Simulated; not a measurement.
System: MnAl$_{12}$.

Input file:

```
crystal:
  lattice:
    - [-3.70208261, 3.70208261, 3.70208261]
    - [3.70208261, -3.70208261, 3.70208261]
    - [3.70208261, 3.70208261, -3.70208261]
  atoms:
    - { symbol: Mn, position: [0.0, 0.0, 0.0] }
    - { symbol: Al, position: [0.30488384, 0.11970564, 0.8148218] }
    - { symbol: Al, position: [0.69511616, 0.88029436, 0.1851782] }
    - { symbol: Al, position: [0.69511616, 0.50993797, 0.8148218] }
    - { symbol: Al, position: [0.30488384, 0.49006203, 0.1851782] }
    - { symbol: Al, position: [0.11970564, 0.8148218, 0.30488384] }
    - { symbol: Al, position: [0.88029436, 0.1851782, 0.69511616] }
    - { symbol: Al, position: [0.50993797, 0.8148218, 0.69511616] }
    - { symbol: Al, position: [0.49006203, 0.1851782, 0.30488384] }
    - { symbol: Al, position: [0.8148218, 0.30488384, 0.11970564] }
    - { symbol: Al, position: [0.1851782, 0.69511616, 0.88029436] }
    - { symbol: Al, position: [0.8148218, 0.69511616, 0.50993797] }
    - { symbol: Al, position: [0.1851782, 0.30488384, 0.49006203] }
basis:
  ecutwfc: 420
kpoints:
  mp_grid: { grid: [8, 8, 8] }
hamiltonian:
  xc: pbe
scf:
  occupations: { method: gaussian, width: 0.1 }
output:
  forces: true
  stress: true
  eigenvalues: true
  write_density: true
  write_potential: true
  elf: true
  volumetric_format: npy
relax:
  adjacent_minimum: "off"
  f_tol: 0.01
  max_steps: 80
  cell: { stress_tol: 0.05 }
```

Command:

```sh
dft run input.yaml --threads 1 --pin off --max-ram 2560MiB --backend cpu --events-out ev --progress --plain --runs-dir out
```

Below, planes, directions and counts refer to the conventional cell (a = 7.47 Å, b = 7.47 Å, c = 7.47 Å, α = 90.00°, β = 90.00°, γ = 90.00°).

The fields are those of the relaxed geometry.

Space group Im-3; a cell that goes back to a database of computed crystals (as listed there, or changed since), not necessarily the ambient phase; started from the database_204 prototype, which need not be the ambient phase; computed without spin polarisation.

These are results of an electronic-structure code, DFT PBE, scalar-relativistic, plane waves, PAW, not measurements.

### What can the converged valence pseudo-density and electron localisation function tell about the bonding?

Mn–Al (2.67 Å): ρ is about 0.27 e/Å³ halfway; the ELF is about 0.45 at the midpoint.
Al–Al (2.92 Å): ρ at the midpoint is about 0.19 e/Å³; the ELF peaks at about 0.65 between the atoms.

### Does the calculation make it a metal, or give it a gap?

It is metallic or semimetallic at this level of theory: no gap opens.

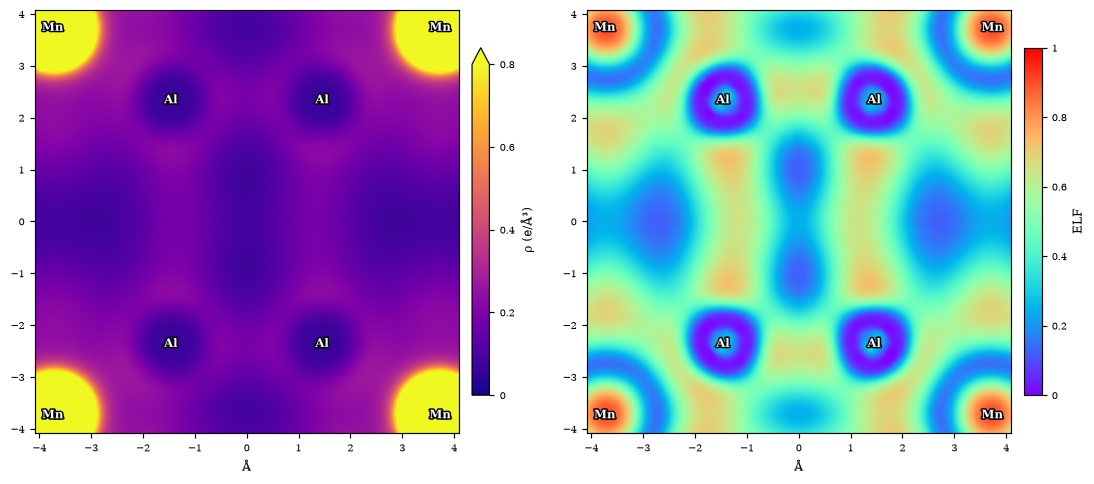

Computed valence pseudo-density and electron localisation function on the (100) plane of the conventional cell, in this order. 

The density is the valence pseudo-density of a PAW calculation; it isn't the true density close to the nuclei.

Cost: the PBE cell relaxation behind this (13 atoms in its input) took 54 s (wall time) on one thread of Arm Neoverse V2, with a peak memory of 0.56 GiB. The host was shared with other jobs. The program was a development build.
